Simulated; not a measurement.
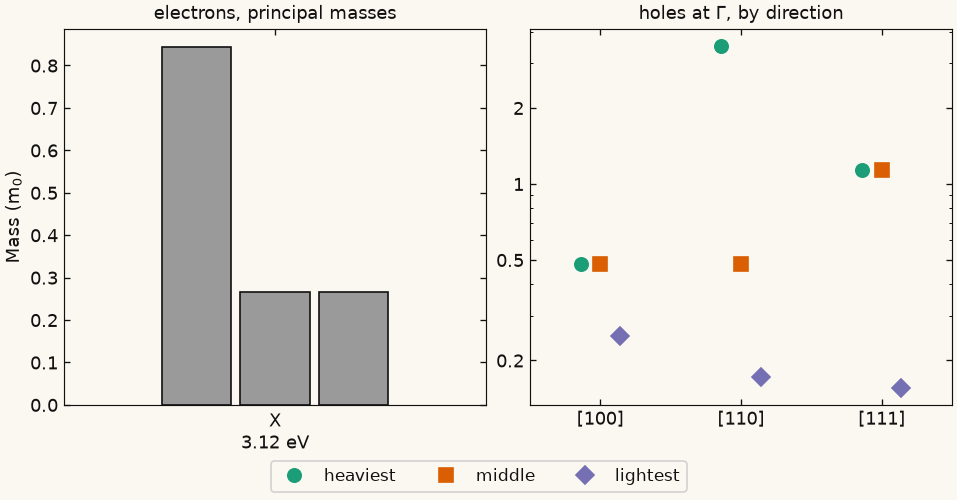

Effective masses at the band extrema of zincblende BeSe, space group F-43m, 2 atoms in the primitive cell, in a cell relaxed beforehand (cubic a = 5.162 Å), in units of the free-electron mass, from finite differences of the levels. Left, the three principal masses of each conduction valley, with its energy above the valence top; right, the masses of the bands that meet at the valence top.

r2SCAN, all-electron LAPW, no spin polarisation, no spin-orbit coupling, 8×8×8 k mesh, fixed occupations.

What are the masses of the lowest valley?

Answer. It lies at X, 3.12 eV above the valence top, with one mass of 0.844 and two of 0.265. Its 3 equivalent valleys give a density-of-states mass N^(2/3) (m1 m2 m3)^(1/3) = 0.812, and averaged over them a conductivity mass 3/(1/m1 + 1/m2 + 1/m3) = 0.344.

How do the hole masses depend on direction?

Answer. Along [100] 0.48, 0.48 and 0.249; along [110] 3.52, 0.48 and 0.172; along [111] 1.13, 1.13 and 0.156.

Spin-orbit coupling is left out, which matters for Se. LDA, GGA and most meta-GGA functionals understate gaps. Without spin-orbit coupling the bands that meet at the top aren't the heavy and light holes of experiment. An understated gap makes light masses too light.

Run time: the run behind this (2 atoms in its input) took 7.3 s (wall time) on one thread of Intel Xeon Platinum 8488C (Sapphire Rapids), with a peak memory of 0.32 GiB. Command: `dft run input.yaml --threads 1 --pin off --max-ram 3072MiB --backend cpu --events-out ev --progress --plain --runs-dir out`. The host was shared, so the time is rough. The program was a development build.
